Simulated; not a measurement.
**GdCdPd: density, localisation and related maps**

```
CELL_PARAMETERS angstrom
7.66761 0.00000 0.00000
-3.83380 6.64034 0.00000
0.00000 0.00000 3.98168
ATOMIC_POSITIONS crystal
Gd 0.59489 0.00000 0.00000
Gd 0.40511 0.40511 0.00000
Gd 0.00000 0.59489 0.00000
Cd 0.25575 0.00000 0.50000
Cd 0.74425 0.74425 0.50000
Cd 0.00000 0.25575 0.50000
Pd 0.00000 0.00000 0.00000
Pd 0.66667 0.33333 0.50000
Pd 0.33333 0.66667 0.50000
```

Space group P-62m; spin-polarised.

All numbers below come from DFT PBE, scalar-relativistic, plane waves, PAW.

Core electrons are frozen (PAW), and the valence fields are smoothed inside the atomic spheres.

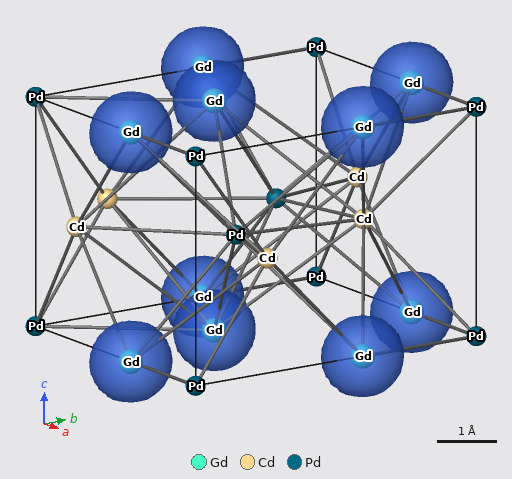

Figure 1. Isosurfaces of the spin density (up minus down) at +1 (blue) and −1 e/Å³ (red), seen slightly off an axis. Sticks mark near contacts.

Where is the spin, and how is it ordered?

Answer. The largest spin moments sit on Gd: +7.0 μB (×3) in one cell of 9 atoms: parallel moments (a ferromagnetic arrangement) in this solution. The cell of the calculation (9 atoms) carries 21.5 μB of net spin moment. Only one sign reaches the isovalue.

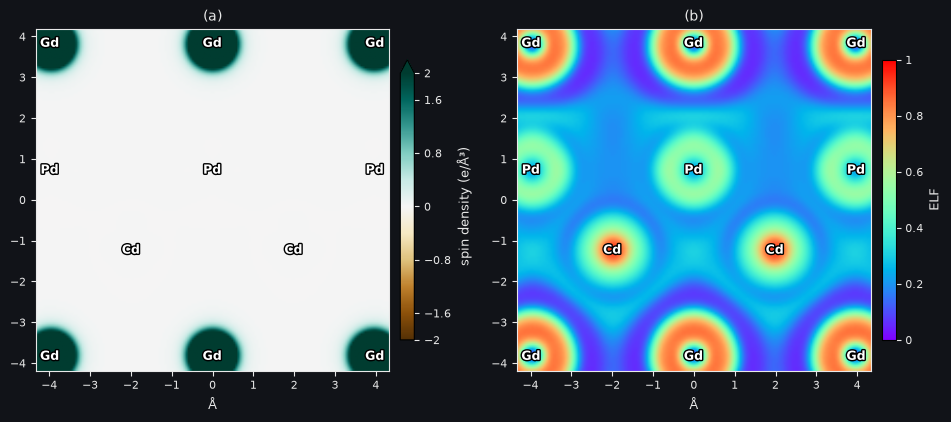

Figure 2. (a) magnetisation density (up minus down); (b) ELF on the (11̄0) plane of the conventional cell.

Read the bonding off the picture.

Answer. The section cuts through Gd, Cd and Pd sites.
Cd–Pd (2.79 Å): the ELF is about 0.20 at the midpoint: no localised pair shows between them.
Gd–Cd (3.27 Å): the ELF is about 0.15 at the midpoint: no shared electron pair shows on this line.
Gd–Pd (3.11 Å): the ELF is about 0.20 at the midpoint: no shared electron pair shows on this line.
The features right at Gd, Cd and Pd lie inside the PAW spheres, where the map follows smoothed inner orbitals and isn't to be read closely.

Does the calculation give a band gap?

Answer. It is metallic or semimetallic at this level of theory: no gap opens.

The PBE cell relaxation behind this (9 atoms in its input) needed 2.7 min (wall time) on 8 threads of AMD EPYC 7R13 (Zen 3), with a peak memory of 2.1 GiB. Command: `dft run input.yaml --threads 8 --pin off --max-ram 14336MiB --backend cpu --events-out ev --progress --plain --runs-dir out`. The host was shared, and the program was a development build.
